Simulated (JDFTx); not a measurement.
Geometry relaxation, with input and output: AlN (part 1 of 2)

AlN (P6₃mc, 4 atoms in the cell), computed with Kohn-Sham DFT of a periodic cell, LDA, PseudoDojo-SR-LDA-0.4.1-standard, no spin polarisation (JDFTx 1.7.0 (patched build)).

The structure derives from an entry of the Crystallography Open Database.

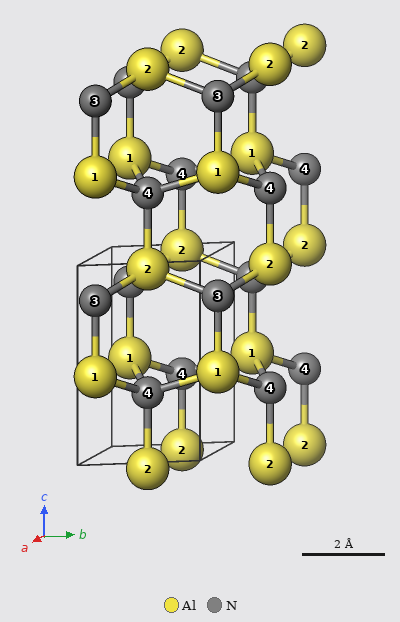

Fig. 1: The structure as given in the input (ball-and-stick view of the cell of the calculation, repeated 2 × 2 × 2, seen slightly off an axis; atoms are numbered from 1 in the order of the input). Near neighbours in the crystal (not all of them lie inside the picture): Al has 4 N at 1.89 Å; N has 4 Al at 1.89 Å.

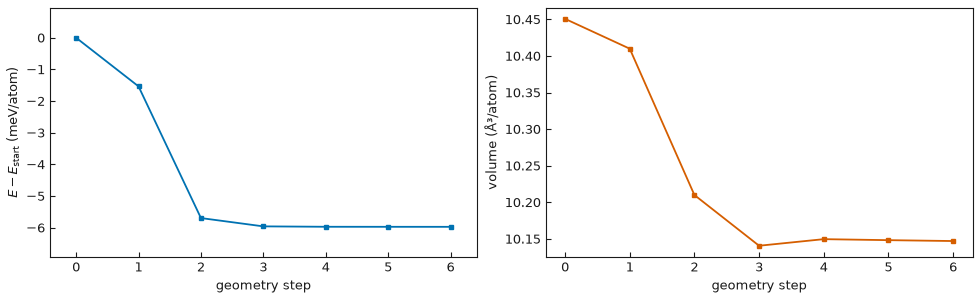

Fig. 2: Progress of the relaxation, step by step (steps are counted from 0).

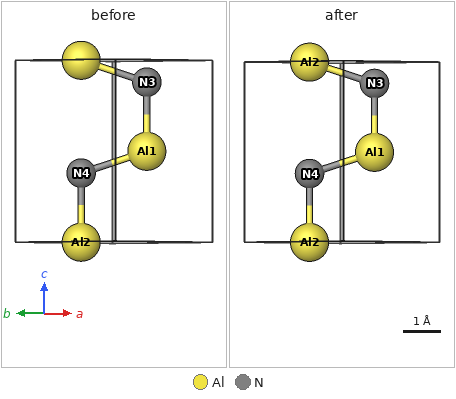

Fig. 3: Before (left) and after (right) the relaxation, at one scale (ball-and-stick view of the cell of the calculation, seen at an oblique angle). The largest moves relative to the cell, 0.005 Å, are those of Al1, Al2, N3 and N4. By element the largest moves are N 0.005 Å, Al 0.005 Å. The drawn cell changes as follows: a = b 3.113 → 3.082 Å (−1.0 %), c 4.981 → 4.934 Å (−0.9 %); the volume changes by −2.9 %. Among the contacts that change: Al1–N4 1.894 → 1.872 Å, Al1–N3 1.893 → 1.884 Å. The space group stays P6_3mc (No. 186). Over 6 geometry steps the energy falls by 6.0 meV per atom. The largest force component goes from 0.11 to 0.0027 eV/Å. (Atoms are counted from 1 in the order of the input.)

These pictures come from the run below.

## Input file
```
lattice \
    3.1130000000    -1.5565000000     0.0000000000 \
    0.0000000000     2.6959370820     0.0000000000 \
    0.0000000000     0.0000000000     4.9810000000
latt-scale 1.889726124626 1.889726124626 1.889726124626
coords-type Lattice
ion Al     0.6666666667     0.3333333333     0.5000000000 1
ion Al     0.3333333333     0.6666666667     0.0000000000 1
ion N      0.6666666667     0.3333333333     0.8800000000 1
ion N      0.3333333333     0.6666666667     0.3800000000 1

ion-species pseudo/Al.upf
ion-species pseudo/N.upf
elec-cutoff 42 336
elec-ex-corr lda-PW
kpoint-folding 10 10 6
elec-smearing Fermi 0.0018374661
elec-n-bands 14
electronic-SCF nIterations 100 energyDiffThreshold 1e-09
electronic-minimize nIterations 30 energyDiffThreshold 1e-7
forces-output-coords Cartesian
lattice-minimize nIterations 40 energyDiffThreshold 1e-6

dump-name run.$VAR
dump End Ecomponents EigStats BandEigs Kpoints Forces Stress ElecDensity Dtot KEdensity
```

Launch command:
```bash
jdftx -c 1 -i AlN.in -o AlN.out
```

## The program's output
```
*************** JDFTx 1.7.0 (patched build) ***************

Input parsed successfully to the following command list (including defaults):
[... the input with its defaults ...]

---------- Setting up symmetries ----------

Found 24 point-group symmetries of the bravais lattice
Found 12 space-group symmetries with basis
Applied RMS atom displacement 3.39639e-10 bohrs to make symmetries exact.

---------- Initializing the Grid ----------
R =
[      5.88272     -2.94136            0  ]
[            0      5.09458            0  ]
[            0            0      9.41273  ]
unit cell volume = 282.099
G =
[    1.06808   0.616654         -0  ]
[          0    1.23331          0  ]
[          0         -0    0.66752  ]
Minimum fftbox size, Smin = [  52  52  80  ]
Chosen fftbox size, S = [  54  54  80  ]

---------- Initializing tighter grid for wavefunction operations ----------
R =
[      5.88272     -2.94136            0  ]
[            0      5.09458            0  ]
[            0            0      9.41273  ]
unit cell volume = 282.099
G =
[    1.06808   0.616654         -0  ]
[          0    1.23331          0  ]
[          0         -0    0.66752  ]
Minimum fftbox size, Smin = [  36  36  56  ]
Chosen fftbox size, S = [  36  36  56  ]

---------- Exchange Correlation functional ----------
Initalized Slater LDA exchange.
Initalized Perdew-Wang LDA correlation.

---------- Setting up pseudopotentials ----------
Width of ionic core gaussian charges (only for fluid interactions / plotting) set to 0

Reading pseudopotential file 'pseudo/Al.upf':
  'Al' pseudopotential, 'SLA  PW   NOGX NOGC' functional
  Generated using ONCVPSP code by D. R. Hamann
  3 valence electrons, 2 orbitals, 6 projectors, 1001 radial grid points, with lMax = 2
    3S    l: 0   occupation:  2.0   eigenvalue: -0.287752
    3P    l: 1   occupation:  1.0   eigenvalue: -0.102308
  Core radius for overlap checks: 1.74 bohrs.

Reading pseudopotential file 'pseudo/N.upf':
  'N' pseudopotential, 'SLA  PW   NOGX NOGC' functional
  Generated using ONCVPSP code by D. R. Hamann
  5 valence electrons, 2 orbitals, 4 projectors, 1001 radial grid points, with lMax = 1
    2S    l: 0   occupation:  2.0   eigenvalue: -0.676963
    2P    l: 1   occupation:  3.0   eigenvalue: -0.266038
  Core radius for overlap checks: 1.31 bohrs.

Initialized 2 species with 4 total atoms.

Folded 1 k-points by 10x10x6 to 600 k-points.

---------- Setting up k-points, bands, fillings ----------
Adding inversion symmetry to k-mesh for non-inversion-symmetric unit cell.
Reduced to 56 k-points under symmetry.
Computing the number of bands and number of electrons
Calculating initial fillings.
nElectrons:  16.000000   nBands: 14   nStates: 56

----- Setting up reduced wavefunction bases (one per k-point) -----
average nbasis = 3667.555 , ideal nbasis = 3667.499

---------- Setting up ewald sum ----------
Optimum gaussian width for ewald sums = 2.076670 bohr.
Real space sum over 1089 unit cells with max indices [  5  5  4  ]
Reciprocal space sum over 2873 terms with max indices [  6  6  8  ]

---------- Allocating electronic variables ----------
Initializing wave functions:  linear combination of atomic orbitals
Al pseudo-atom occupations:   s ( 2 )  p ( 1 )
N pseudo-atom occupations:   s ( 2 )  p ( 3 )
	FillingsUpdate:  mu: +0.516490311  nElectrons: 16.000000
LCAOMinimize: Iter:   0  F: -24.0002223000510639  |grad|_K:  9.681e-03  alpha:  1.000e+00
	FillingsUpdate:  mu: +0.405154662  nElectrons: 16.000000
LCAOMinimize: Iter:   1  F: -24.3268337914447059  |grad|_K:  7.884e-04  alpha:  3.742e-01  linmin: -6.975e-01  cgtest:  9.197e-01
LCAOMinimize: Encountered beta<0, resetting CG.
[... 5 lines of inner loops ...]
LCAOMinimize: Iter:   4  F: -24.3288133653897489  |grad|_K:  3.318e-07  alpha:  3.903e-01  linmin:  3.538e-05  cgtest:  1.272e-02
	FillingsUpdate:  mu: +0.396833692  nElectrons: 16.000000
LCAOMinimize: Iter:   5  F: -24.3288133662034198  |grad|_K:  3.465e-08  alpha:  9.152e-01  linmin:  7.386e-03  cgtest: -1.623e-02
LCAOMinimize: Converged (|Delta F|<1.000000e-06 for 2 iters).

--------- Lattice Minimization ---------

-------- Electronic minimization -----------
Will mix electronic density at each iteration.
	FillingsUpdate:  mu: +0.396833692  nElectrons: 16.000000
	FillingsUpdate:  mu: +0.300000000  nElectrons: 16.000000
SCF: Cycle:  0   F: -24.466493673525413   dF: -1.377e-01   |Residual|: 1.253e-01   |deigs|: 5.685e-02
	FillingsUpdate:  mu: +0.300000000  nElectrons: 16.000000
SCF: Cycle:  1   F: -24.476776158525048   dF: -1.028e-02   |Residual|: 3.757e-02   |deigs|: 1.218e-02
	FillingsUpdate:  mu: +0.300000000  nElectrons: 16.000000
SCF: Cycle:  2   F: -24.476993002250911   dF: -2.168e-04   |Residual|: 1.402e-02   |deigs|: 7.643e-04
	FillingsUpdate:  mu: +0.300000000  nElectrons: 16.000000
SCF: Cycle:  3   F: -24.477038386584063   dF: -4.538e-05   |Residual|: 2.387e-03   |deigs|: 1.404e-03
	FillingsUpdate:  mu: +0.300000000  nElectrons: 16.000000
SCF: Cycle:  4   F: -24.477041370213318   dF: -2.984e-06   |Residual|: 1.393e-03   |deigs|: 2.740e-04
	FillingsUpdate:  mu: +0.300000000  nElectrons: 16.000000
SCF: Cycle:  5   F: -24.477043442592986   dF: -2.072e-06   |Residual|: 8.812e-05   |deigs|: 1.830e-04
	FillingsUpdate:  mu: +0.300000000  nElectrons: 16.000000
SCF: Cycle:  6   F: -24.477043732136867   dF: -2.895e-07   |Residual|: 8.762e-05   |deigs|: 8.372e-05
	FillingsUpdate:  mu: +0.300000000  nElectrons: 16.000000
SCF: Cycle:  7   F: -24.477043856226835   dF: -1.241e-07   |Residual|: 2.096e-05   |deigs|: 6.273e-05
	FillingsUpdate:  mu: +0.300000000  nElectrons: 16.000000
SCF: Cycle:  8   F: -24.477043890120722   dF: -3.389e-08   |Residual|: 8.356e-06   |deigs|: 5.454e-05
	FillingsUpdate:  mu: +0.300000000  nElectrons: 16.000000
SCF: Cycle:  9   F: -24.477043905870847   dF: -1.575e-08   |Residual|: 7.861e-06   |deigs|: 1.036e-04
	FillingsUpdate:  mu: +0.300000000  nElectrons: 16.000000
SCF: Cycle: 10   F: -24.477043909882429   dF: -4.012e-09   |Residual|: 4.253e-06   |deigs|: 1.790e-04
	FillingsUpdate:  mu: +0.300000000  nElectrons: 16.000000
SCF: Cycle: 11   F: -24.477043911776057   dF: -1.894e-09   |Residual|: 1.515e-06   |deigs|: 1.409e-04
	FillingsUpdate:  mu: +0.300000000  nElectrons: 16.000000
SCF: Cycle: 12   F: -24.477043912219219   dF: -4.432e-10   |Residual|: 9.705e-07   |deigs|: 1.246e-04
	FillingsUpdate:  mu: +0.300000000  nElectrons: 16.000000
SCF: Cycle: 13   F: -24.477043912423550   dF: -2.043e-10   |Residual|: 1.666e-07   |deigs|: 1.211e-04
SCF: Converged (|Delta E|<1.000000e-09 for 2 iters).

Setting wave functions to eigenvectors of Hamiltonian
# Lattice vectors:
R =
[      5.88272     -2.94136            0  ]
[            0      5.09458            0  ]
[            0            0      9.41273  ]
unit cell volume = 282.099

# Strain tensor in Cartesian coordinates:
[            0            0            0  ]
[            0            0            0  ]
[            0            0            0  ]

# Stress tensor in Cartesian coordinates [Eh/a0^3]:
[   0.00021874            0            0  ]
[            0   0.00021874            0  ]
[            0            0  0.000158293  ]

# Ionic positions in lattice coordinates:
ion Al   0.666666666666667   0.333333333333333   0.500000000000000 1
ion Al   0.333333333333333   0.666666666666667   0.000000000000000 1
ion N   0.666666666666667   0.333333333333333   0.880000000000000 1
ion N   0.333333333333333   0.666666666666667   0.380000000000000 1

# Forces in Cartesian coordinates:
force Al  -0.000000000000000  -0.000000000000000  -0.002220552752725 1
force Al   0.000000000000000  -0.000000000000000  -0.002220552752725 1
force N  -0.000000000000000  -0.000000000000000   0.002220440837327 1
force N  -0.000000000000000  -0.000000000000000   0.002220440837327 1

# Energy components:
   Eewald =      -21.7432241419002814
       EH =        5.6171117909102390
     Eloc =      -16.0319992991309483
      Enl =       -1.4314863596776184
      Exc =       -8.4924904262948289
 Exc_core =        1.2096276556120553
       KE =       16.3954168680578327
-------------------------------------
     Etot =      -24.4770439124235502
       TS =        0.0000000000000008
-------------------------------------
        F =      -24.4770439124235502

LatticeMinimize: Iter:   0  F: -24.477043912423550  |grad|_K:  1.559e-02

#--- Lowdin population analysis ---
# oxidation-state Al +1.066 +1.066
# oxidation-state N -1.004 -1.004

-------- Electronic minimization -----------
Will mix electronic density at each iteration.
	FillingsUpdate:  mu: +0.300000000  nElectrons: 16.000000
	FillingsUpdate:  mu: +0.300000000  nElectrons: 16.000000
SCF: Cycle:  0   F: -24.477268401201211   dF: -3.027e-05   |Residual|: 1.151e-03   |deigs|: 2.217e-04
	FillingsUpdate:  mu: +0.300000000  nElectrons: 16.000000
SCF: Cycle:  1   F: -24.477269652253984   dF: -1.251e-06   |Residual|: 3.173e-04   |deigs|: 1.678e-04
	FillingsUpdate:  mu: +0.300000000  nElectrons: 16.000000
SCF: Cycle:  2   F: -24.477269717846777   dF: -6.559e-08   |Residual|: 1.296e-04   |deigs|: 5.993e-05
	FillingsUpdate:  mu: +0.300000000  nElectrons: 16.000000
SCF: Cycle:  3   F: -24.477269729722007   dF: -1.188e-08   |Residual|: 2.357e-05   |deigs|: 4.518e-05
	FillingsUpdate:  mu: +0.300000000  nElectrons: 16.000000
SCF: Cycle:  4   F: -24.477269732429125   dF: -2.707e-09   |Residual|: 1.160e-05   |deigs|: 4.086e-05
	FillingsUpdate:  mu: +0.300000000  nElectrons: 16.000000
SCF: Cycle:  5   F: -24.477269733237932   dF: -8.088e-10   |Residual|: 3.031e-06   |deigs|: 4.530e-05
	FillingsUpdate:  mu: +0.300000000  nElectrons: 16.000000
SCF: Cycle:  6   F: -24.477269733511296   dF: -2.734e-10   |Residual|: 1.040e-06   |deigs|: 4.811e-05
SCF: Converged (|Delta E|<1.000000e-09 for 2 iters).

Setting wave functions to eigenvectors of Hamiltonian
# Lattice vectors:
R =
[      5.87428     -2.93714            0  ]
[            0      5.08727            0  ]
[            0            0      9.40295  ]
unit cell volume = 280.998

# Strain tensor in Cartesian coordinates:
[  -0.00143459            0            0  ]
[            0  -0.00143459            0  ]
[            0            0  -0.00103815  ]

# Stress tensor in Cartesian coordinates [Eh/a0^3]:
[  0.000188347            0            0  ]
[            0  0.000188347            0  ]
[            0            0  0.000144454  ]

# Ionic positions in lattice coordinates:
ion Al   0.666666666666667   0.333333333333333   0.499764096305800 1
ion Al   0.333333333333333   0.666666666666667  -0.000235903694200 1
ion N   0.666666666666667   0.333333333333333   0.880235903694200 1
ion N   0.333333333333333   0.666666666666667   0.380235903694200 1

# Forces in Cartesian coordinates:
force Al   0.000000000000000   0.000000000000000  -0.001596685631043 1
force Al  -0.000000000000000   0.000000000000000  -0.001596685631043 1
force N   0.000000000000000  -0.000000000000000   0.001600128653053 1
force N  -0.000000000000000   0.000000000000000   0.001600128653053 1

# Energy components:
   Eewald =      -21.7717376313796116
       EH =        5.6094917781530595
     Eloc =      -16.0061792521133661
      Enl =       -1.4324852648866555
      Exc =       -8.4976989125546343
 Exc_core =        1.2096278206524920
       KE =       16.4117117286174263
-------------------------------------
     Etot =      -24.4772697335112923
       TS =        0.0000000000000020
-------------------------------------
        F =      -24.4772697335112959

LatticeMinimize: Iter:   1  F: -24.477269733511296  |grad|_K:  1.337e-02  alpha:  1.000e+00  linmin: -4.895e-01

#--- Lowdin population analysis ---
# oxidation-state Al +1.068 +1.068
# oxidation-state N -1.006 -1.006

-------- Electronic minimization -----------
Will mix electronic density at each iteration.
	FillingsUpdate:  mu: +0.300000000  nElectrons: 16.000000
	FillingsUpdate:  mu: +0.300000000  nElectrons: 16.000000
SCF: Cycle:  0   F: -24.477851264257225   dF: -6.953e-04   |Residual|: 5.527e-03   |deigs|: 5.872e-04
	FillingsUpdate:  mu: +0.300000000  nElectrons: 16.000000
SCF: Cycle:  1   F: -24.477879613004127   dF: -2.835e-05   |Residual|: 1.393e-03   |deigs|: 6.040e-04
	FillingsUpdate:  mu: +0.300000000  nElectrons: 16.000000
SCF: Cycle:  2   F: -24.477880885903872   dF: -1.273e-06   |Residual|: 5.674e-04   |deigs|: 5.996e-05
	FillingsUpdate:  mu: +0.300000000  nElectrons: 16.000000
SCF: Cycle:  3   F: -24.477881087660556   dF: -2.018e-07   |Residual|: 1.222e-04   |deigs|: 5.646e-05
	FillingsUpdate:  mu: +0.300000000  nElectrons: 16.000000
SCF: Cycle:  4   F: -24.477881134536272   dF: -4.688e-08   |Residual|: 4.830e-05   |deigs|: 1.559e-05
	FillingsUpdate:  mu: +0.300000000  nElectrons: 16.000000
SCF: Cycle:  5   F: -24.477881146959390   dF: -1.242e-08   |Residual|: 1.700e-05   |deigs|: 1.424e-05
	FillingsUpdate:  mu: +0.300000000  nElectrons: 16.000000
SCF: Cycle:  6   F: -24.477881151272957   dF: -4.314e-09   |Residual|: 4.077e-06   |deigs|: 1.399e-05
	FillingsUpdate:  mu: +0.300000000  nElectrons: 16.000000
SCF: Cycle:  7   F: -24.477881152658142   dF: -1.385e-09   |Residual|: 3.193e-06   |deigs|: 1.294e-05
	FillingsUpdate:  mu: +0.300000000  nElectrons: 16.000000
SCF: Cycle:  8   F: -24.477881153183045   dF: -5.249e-10   |Residual|: 9.382e-07   |deigs|: 1.280e-05
	FillingsUpdate:  mu: +0.300000000  nElectrons: 16.000000
SCF: Cycle:  9   F: -24.477881153384981   dF: -2.019e-10   |Residual|: 4.606e-07   |deigs|: 2.007e-05
SCF: Converged (|Delta E|<1.000000e-09 for 2 iters).

Setting wave functions to eigenvectors of Hamiltonian
# Lattice vectors:
R =
[       5.8337     -2.91685            0  ]
[            0      5.05213            0  ]
[            0            0      9.35108  ]
unit cell volume = 275.6

# Strain tensor in Cartesian coordinates:
[  -0.00833295            0            0  ]
[            0  -0.00833295            0  ]
[            0            0  -0.00654967  ]

# Stress tensor in Cartesian coordinates [Eh/a0^3]:
[  3.64959e-05            0            0  ]
[            0  3.64959e-05            0  ]
[            0            0  5.74283e-05  ]

# Ionic positions in lattice coordinates:
ion Al   0.666666666666667   0.333333333333333   0.498943460545069 1
ion Al   0.333333333333333   0.666666666666667  -0.001056539454931 1
ion N   0.666666666666667   0.333333333333333   0.881056539454931 1
ion N   0.333333333333333   0.666666666666667   0.381056539454931 1

# Forces in Cartesian coordinates:
force Al  -0.000000000000000  -0.000000000000000   0.000581269929837 1
force Al   0.000000000000000   0.000000000000000   0.000581269929837 1
force N   0.000000000000000   0.000000000000000  -0.000579512126745 1
force N  -0.000000000000000  -0.000000000000000  -0.000579512126745 1
```
